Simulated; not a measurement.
**TaN: density, localisation and related maps**

The calculation's input:

```
crystal:
  lattice:
    - [0.0, 2.17900131, 2.17900131]
    - [2.17900131, 0.0, 2.17900131]
    - [2.17900131, 2.17900131, 0.0]
  atoms:
    - { symbol: Ta, position: [0.478375, 0.512037, 0.519685] }
    - { symbol: "N", position: [0.01383, 0.001703, -0.000719] }
hamiltonian:
  xc: pbe
  pseudopotentials: { kind: paw }
kpoints:
  mp_grid: { grid: [10, 10, 10] }
scf:
  occupations: { method: fermi_dirac, width: 0.05 }
output:
  forces: true
  stress: true
  eigenvalues: true
  write_density: true
  write_potential: true
  elf: true
  volumetric_format: npy
```

Command:

```sh
dft run input.yaml --threads 2 --pin off --max-ram 5632MiB --backend cpu --events-out ev --progress --plain --runs-dir out
```

Below, planes, directions and counts refer to the standardised cell (a = 5.34 Å, b = 3.08 Å, c = 3.08 Å, α = 90.00°, β = 125.26°, γ = 90.00°).

Space group P1; changed on purpose from its base cell (atoms moved at random by about 0.05 A); not relaxed (largest force 0.9 eV/Å); computed pressure about 16 GPa in this cell.

Theory: Kohn-Sham DFT of a periodic cell, PBE, built-in PAW.

In a PAW calculation such maps are meaningful between the atoms, not at the nuclei.

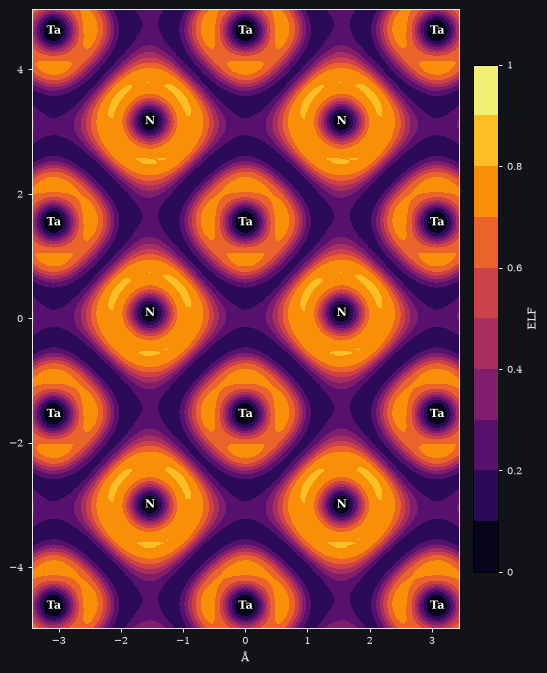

Figure 1. Electron localisation function on the (100) plane of the standardised cell.

**Interpret the plot.**

- Atoms in the plane: Ta and N.
- Ta–N (2.13 Å): the ELF peaks at about 0.80 in the valence shell of N, 0.6 Å from its nucleus, and is about 0.20 at the midpoint (no shared electron pair shows on this line).
- Ta–Ta (3.08 Å): the ELF is about 0.20 at the midpoint: no shared electron pair shows on this line.
- Ta–N (2.23 Å): the ELF peaks at about 0.80 in the valence shell of N, 0.6 Å from its nucleus, and is about 0.15 at the midpoint (no localised pair shows between them).
- The features right at Ta lie inside the PAW spheres, where the map follows smoothed inner orbitals and isn't to be read closely.

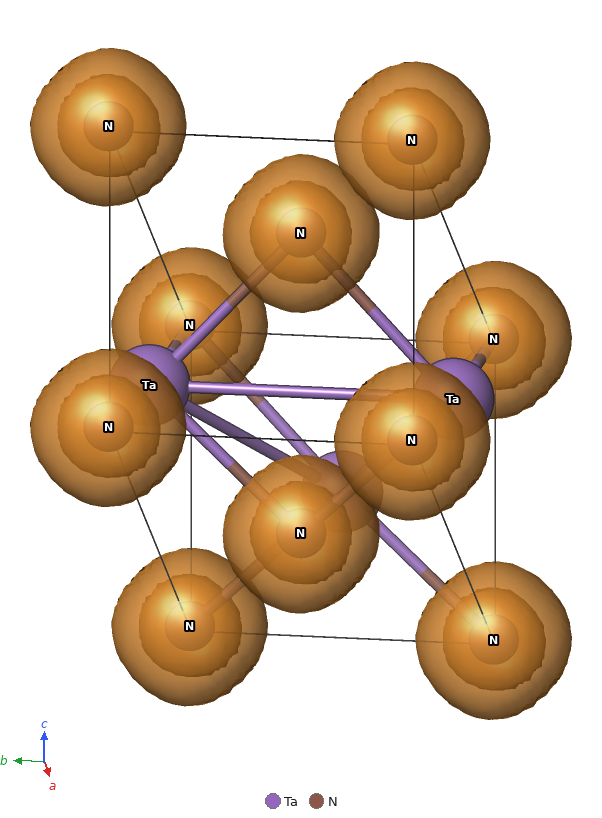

Figure 2. Isosurface of the ELF at 0.75 (orange), seen at an oblique angle. Only the valence region is drawn (cores and ρ < 0.01 e/Å³ removed). Sticks mark near contacts.

**Describe the localisation domains.**

At this value the surface marks out two regions wrapped around N (the valence shell of each), counted in one cell of 4 atoms. Regions shared between cells count once. Along the contacts the grid gives the following. Ta–N (2.11 Å): the ELF peaks at about 0.80 in the valence shell of N, 0.6 Å from its nucleus, and is about 0.20 at the midpoint: no shared electron pair shows on this line.

**Does the calculation give a band gap?**

It has no gap at the Fermi level in this calculation; for some compounds with open d or f shells that is a failure of the functional, or of the magnetic order tried, and not a property.
